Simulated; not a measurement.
**Run report: SrMg2Sb2, single-point calculation**

System: SrMg2Sb2 (P-3m1, 5 atoms in the cell).
Method: DFT PBEsol, scalar-relativistic, plane waves, PAW, no spin polarisation.

The structure derives from an entry of the Crystallography Open Database. Figures and captions count atoms from 1; the log counts them from 0 in places.

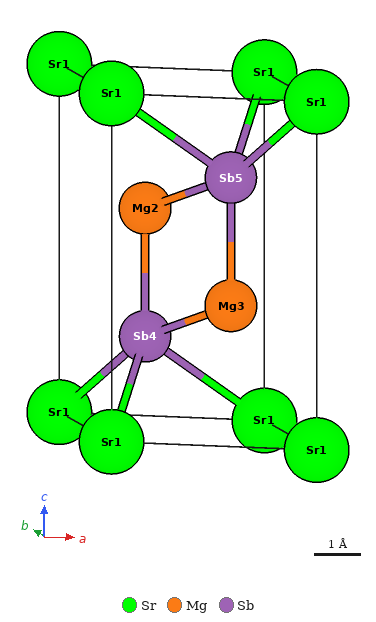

The structure (ball-and-stick view of the cell of the calculation, seen slightly off an axis; atoms are numbered from 1 in the order of the input). Near neighbours in the crystal (not all of them lie inside the picture): Sr has 6 Sb at 3.35 Å; Mg has 4 Sb at 2.85 to 2.88 Å; Sb has 4 Mg at 2.85 to 2.88 Å and 3 Sr at 3.35 Å.

## Summary

```tsv
quantity	value
outcome	converged
space group (tolerance 0.01 Å)	P-3m1 (164)
electrons treated	60
free energy	−20136.3161 eV
Fermi energy	7.464 eV
gap on the k-point mesh	0.94 eV
pressure	0.06 GPa
largest force (length of the vector)	0.215 eV/Å
hardware	1 thread of Arm Neoverse V2, 24 GiB of memory available, shared host
wall time	17 s
peak memory	0.53 GiB
```

## Input file
```yaml
crystal:
  lattice:
    - [4.6948499939, 0.0, 0.0]
    - [-2.347424997, 4.0658593617, 0.0]
    - [0.0, 0.0, 7.7508023866]
  atoms:
    - { symbol: Sr, position: [0.0, 0.0, 0.0] }
    - { symbol: Mg, position: [0.3333333333, 0.6666666667, 0.6218712892] }
    - { symbol: Mg, position: [0.6666666667, 0.3333333333, 0.3781287108] }
    - { symbol: Sb, position: [0.3333333333, 0.6666666667, 0.2539742978] }
    - { symbol: Sb, position: [0.6666666667, 0.3333333333, 0.7460257022] }
basis:
  ecutwfc: 520.0
kpoints:
  mp_grid: { grid: [9, 9, 4] }
hamiltonian:
  xc: pbesol
scf:
  occupations: { method: gaussian, width: 0.05 }
output:
  forces: true
  stress: true
  eigenvalues: true
  write_density: true
  write_potential: true
  elf: true
  volumetric_format: npy
```

Launch command:
```bash
dft run input.yaml --threads 1 --pin off --max-ram 2048MiB --backend cpu --events-out ev --progress --plain --runs-dir out
```

## Output
```
Engine: dft, aarch64-unknown-linux-gnu
Pseudopotentials: kind: paw
Pseudopotential: Sr, paw, valence charge 10, recommended cutoff 420 eV (normal), Sr.paw
Pseudopotential: Mg, paw, valence charge 10, recommended cutoff 420 eV (normal), Mg.paw
Pseudopotential: Sb, paw, valence charge 15, recommended cutoff 420 eV (normal), Sb.paw
Functional definition: PBEsol
  exchange = pbesol_x
  correlation = pbesol_c
Crystal: 5 atoms, lattice volume = 147.952 Å³
Basis set: ecut = 520 eV, 3983 PW (Γ), exchange–correlation on 72×72×120 points (8 copies of the dense FFT grid, shifted against one another)
Bands: 36, of which v1, the nominal top of the filled ones, is band 30 counted from 1 (29 counted from 0)
Symmetry: 12 space group operations
Space group: P-3m1 (ITA 164), of the structure as read, at distance tolerance 5.3e-5 Å
k-points: 43 of 324
Non-local potential: Sr, projectors of the file, l = 0: 3, l = 1: 2, l = 2: 2
Non-local potential: Mg, projectors of the file, l = 0: 3, l = 1: 2, l = 2: 1
Non-local potential: Sb, projectors of the file, l = 0: 2, l = 1: 2, l = 2: 2, l = 3: 2
PAW form: soft (Blöchl's): semilocal exchange-correlation on the pseudo side does not see the compensation charge
PAW frozen core: Sr, regenerated for the run's functional, and the local potential with it (the file was generated under x = pbe(κ = 0.804, μ = 0.2195149727645171), c = pbe(β = 0.06672455060314922))
PAW frozen core: Mg, regenerated for the run's functional, and the local potential with it (the file was generated under x = pbe(κ = 0.804, μ = 0.2195149727645171), c = pbe(β = 0.06672455060314922))
PAW frozen core: Sb, regenerated for the run's functional, and the local potential with it (the file was generated under x = pbe(κ = 0.804, μ = 0.2195149727645171), c = pbe(β = 0.06672455060314922))
PAW one-centre angular grid: Sr, 110 points (default); XC on 64 Gauss nodes
PAW one-centre angular grid: Mg, 110 points (default); XC on 64 Gauss nodes
PAW one-centre angular grid: Sb, 590 points (default); XC on 64 Gauss nodes
Initial density: superposition of atomic densities (neutral atoms: chi_scale 0, normalization atom), corrected by the library's trained network
Initial wavefunctions: pseudopotential atomic-orbital guess
Functional: x = pbesol(κ = 0.804, μ = 0.12345679012345678), c = pbesol(β = 0.046)
SCF iter   1: F=—  HF=-20136.319869 eV  |F-HF|=—  |Δ(HF+E_count)|=         —  Δρ=3.01e-3  dr2=1.63e-2  ethr=1.77e-3  ⟨swp⟩=9.1  Hψ=8157  notcnv=0
preconditioner: auto → Resta (q_TF=auto, 2.347 Å⁻¹)  ε∞=4.3  [insulator: Δε(μ)=0.906 eV  Ē_g=6.718 eV  σ=0.050 eV  W_gap=1.00  n_scr=34 (ndim 8)  ℏωp=12.2 eV  f_vac=0.022  D(μ)=0.00/eV (n_scr^D=0)  ε∞_Penn≈4.3]
SCF iter   2: F=—  HF=-20136.317158 eV  |F-HF|=—  |Δ(HF+E_count)|=   2.71e-3  Δρ=1.69e-3  dr2=7.43e-3  ethr=2.72e-5  ⟨swp⟩=2.1  Hψ=2640  notcnv=0  defer=4
SCF iter   3: F=—  HF=-20136.316417 eV  |F-HF|=—  |Δ(HF+E_count)|=   7.41e-4  Δρ=4.74e-4  dr2=2.05e-3  ethr=1.24e-5  ⟨swp⟩=3.0  Hψ=2645  notcnv=0  defer=4
SCF iter   4: F=—  HF=-20136.316085 eV  |F-HF|=—  |Δ(HF+E_count)|=   3.32e-4  Δρ=2.17e-4  dr2=2.46e-4  ethr=3.41e-6  ⟨swp⟩=2.0  Hψ=1687  notcnv=0  defer=4
SCF iter   5: F=—  HF=-20136.316081 eV  |F-HF|=—  |Δ(HF+E_count)|=   3.99e-6  Δρ=5.90e-5  dr2=1.01e-5  ethr=4.11e-7  ⟨swp⟩=2.1  Hψ=1846  notcnv=0  defer=4
SCF iter   6: F=—  HF=-20136.316139 eV  |F-HF|=—  |Δ(HF+E_count)|=   5.79e-5  Δρ=2.36e-5  dr2=1.29e-6  ethr=1.69e-8  ⟨swp⟩=2.0  Hψ=2430  notcnv=0  defer=27
SCF iter   7: F=-20136.316139 eV  HF=-20136.316139 eV  |F-HF|=1.77e-8  |Δ(HF+E_count)|=   5.88e-7  Δρ=6.37e-6  dr2=9.30e-8  ethr=1.67e-10  ⟨swp⟩=14.3  Hψ=13951  notcnv=0
SCF 1 converged in 7 iterations: F = -20136.316139 eV  dr2 = 9.30e-8
  greatest PAW one-centre occupation: 1.000 electrons in one spin orbital (limit 2), on the Mg atom at site 2 (counted from 0), in its partial waves of l = 0
```

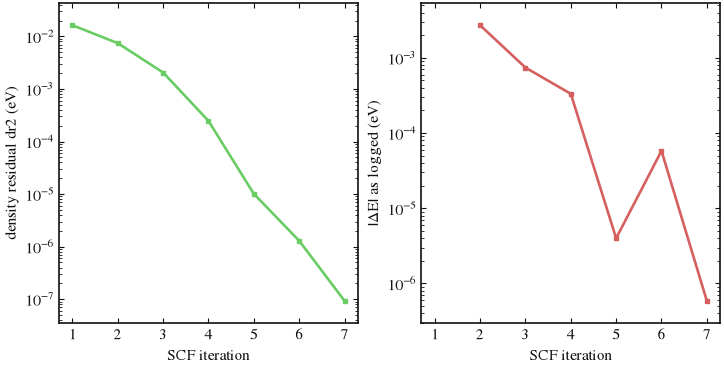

Convergence of the self-consistent field: density residual dr2 and size of the energy change against the SCF iteration. The residual falls at every step.

```
SCF converged after 7 iterations
Free energy (F): -20136.316139 eV
Harris-Foulkes:  -20136.316139 eV  (|F-HF|=1.77e-8)
Internal energy: -20136.316139 eV  (E = F + TS)
E sigma→0 (E₀):  -20136.316139 eV
Fermi energy:    7.464403 eV
--- Per-component energies (eV) ---
  E_band       = -1178.763339
  E_kinetic    = 813.900541
  E_local      = -7650.106873  (includes V_loc(G=0)·N_el)
  E_nonlocal   = 1126.076310
  E_hartree    = 3026.002944
  E_xc         = -504.632796
  E_vxc        = -430.226194  (∫ρ·V_xc dr)
  E_paw        = -12209.980872  (= ΣΔE_a)
  E_vpaw       = -1090.418849  (= ΣTr[D̂ρ^β])
  E_aug_tail   = -0.000006  (compensation charges beyond the density's cutoff)
  E_ewald      = -4738.491175
  E_core_change = 0.915786  (= ΣΔE_core)
  E_smearing   = -0.000000  (= −TS)
  E_closure    = -0.000000  (closes the sum)
  Σ components = -20136.316139   (vs F -20136.316139, Δ=0.00e0)
--- Forces (eV/Å), atoms counted from 1 ---
  atom   1  Sr     0.00000000    -0.00000000     0.00000000
  atom   2  Mg     0.00000000     0.00000000     0.21490384
  atom   3  Mg    -0.00000000    -0.00000000    -0.21490384
  atom   4  Sb     0.00000000     0.00000000    -0.05173507
  atom   5  Sb    -0.00000000    -0.00000000     0.05173507
  max |Σ_I F_I| component: 5.55e-17 eV/Å
--- Stress (GPa, compression-positive) ---
       -0.122428      -0.000000       0.000000
       -0.000000      -0.122428       0.000000
        0.000000       0.000000       0.428276
  P = ⅓ Tr σ = 0.0611 GPa (0.611 kbar)
--- Band table (eV; the first three rows and the last of 43) ---
  k-point 0: bands = ["-68.5202", "-68.5193", "-35.4646", "-35.4646", "-35.4619", "-35.4598", "-35.4598", "-35.4573", "-28.1911", "-20.7254", "-20.7254", "-20.7251", "-20.7251", "-20.7205", "-20.7204", "-20.7054", "-20.7054", "-20.7050", "-20.7050", "-10.2822", "-10.2129", "-10.2129", "-2.5374", "-1.5486", "3.0485", "5.9564", "5.9564", "6.9469", "6.9951", "6.9951", "8.5611", "8.6957", "9.4391", "9.8850", "9.8850", "10.3126"]
  k-point 1: bands = ["-68.5202", "-68.5193", "-35.4646", "-35.4646", "-35.4619", "-35.4598", "-35.4598", "-35.4573", "-28.1911", "-20.7257", "-20.7257", "-20.7248", "-20.7248", "-20.7205", "-20.7203", "-20.7054", "-20.7054", "-20.7049", "-20.7049", "-10.2824", "-10.2129", "-10.2129", "-2.4309", "-1.7206", "3.4406", "5.9464", "6.0634", "6.0634", "6.7848", "6.7848", "8.5894", "9.2539", "9.7826", "9.7826", "10.0399", "10.5705"]
  k-point 2: bands = ["-68.5202", "-68.5193", "-35.4646", "-35.4646", "-35.4619", "-35.4598", "-35.4598", "-35.4573", "-28.1911", "-20.7258", "-20.7258", "-20.7247", "-20.7247", "-20.7205", "-20.7203", "-20.7055", "-20.7055", "-20.7049", "-20.7049", "-10.2827", "-10.2129", "-10.2129", "-2.2296", "-1.9832", "4.1914", "4.8662", "6.2947", "6.2947", "6.4628", "6.4628", "8.6331", "9.3216", "9.6583", "9.6583", "11.2056", "11.3355"]
  k-point 42: bands = ["-68.5198", "-68.5198", "-35.4654", "-35.4644", "-35.4644", "-35.4591", "-35.4575", "-35.4575", "-28.1880", "-20.7254", "-20.7254", "-20.7254", "-20.7237", "-20.7193", "-20.7193", "-20.7048", "-20.7048", "-20.7048", "-20.7048", "-10.2735", "-10.2735", "-10.2518", "-1.4489", "-1.4489", "3.5054", "3.5054", "4.3681", "4.6516", "5.7509", "5.7509", "9.1119", "9.1119", "10.3576", "10.6925", "11.6440", "11.6440"]
```

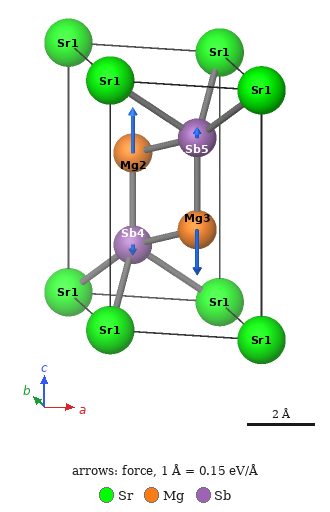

Forces on the atoms as blue arrows (ball-and-stick view of the cell of the calculation, seen slightly off an axis; atoms are numbered from 1 in the order of the input). The largest act on Mg2, Mg3 (0.21 eV/Å). The geometry is not a stationary point of this energy.

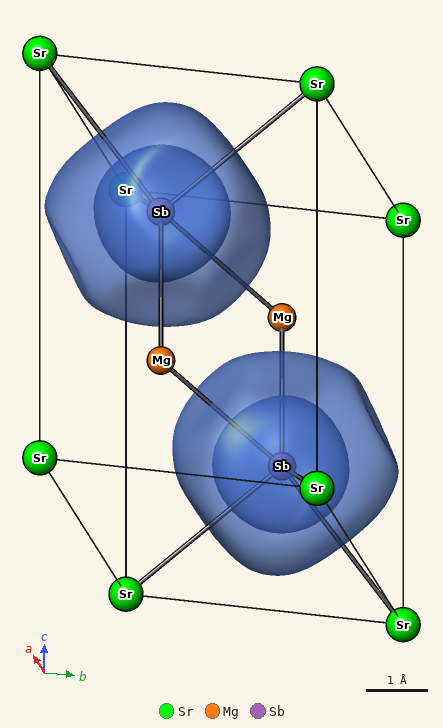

Isosurface of the ELF at 0.5 (blue), seen at an oblique angle. Core shells and regions of very low density are left out. Sticks mark near contacts. The outline is the cell set on symmetry axes. Profiles from the grid: Mg–Sb (2.85 Å): the ELF is about 0.70 at the midpoint. In a PAW calculation such maps are meaningful between the atoms, not at the nuclei.

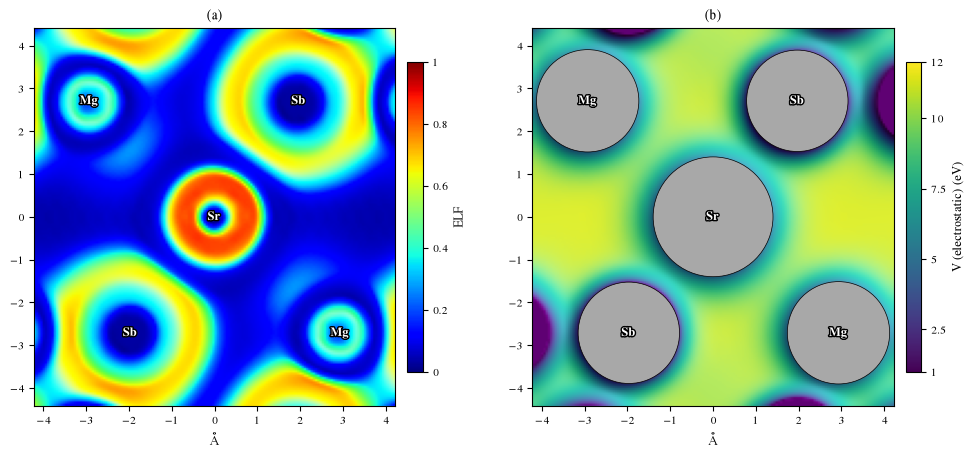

(a) electron localisation function; (b) electrostatic potential (local pseudopotential plus Hartree) felt by an electron on the (110) plane of the conventional cell. Grey discs, where drawn, cover atomic cores. Sr–Sb (3.35 Å): the ELF peaks at about 0.65 in the valence shell of Sb, 1.4 Å from its nucleus, and drops to about 0.10 between the two atoms, as expected for ionic bonding with no shared pair. The strong features right at Sr lie inside the PAW spheres (semicore, d or f shells) and say nothing about bonding. Outside the cores the potential energy rises away from the atoms and is highest about 2.7 Å from the nearest atoms; outside the discs it spans about 9 eV, and its zero is arbitrary.
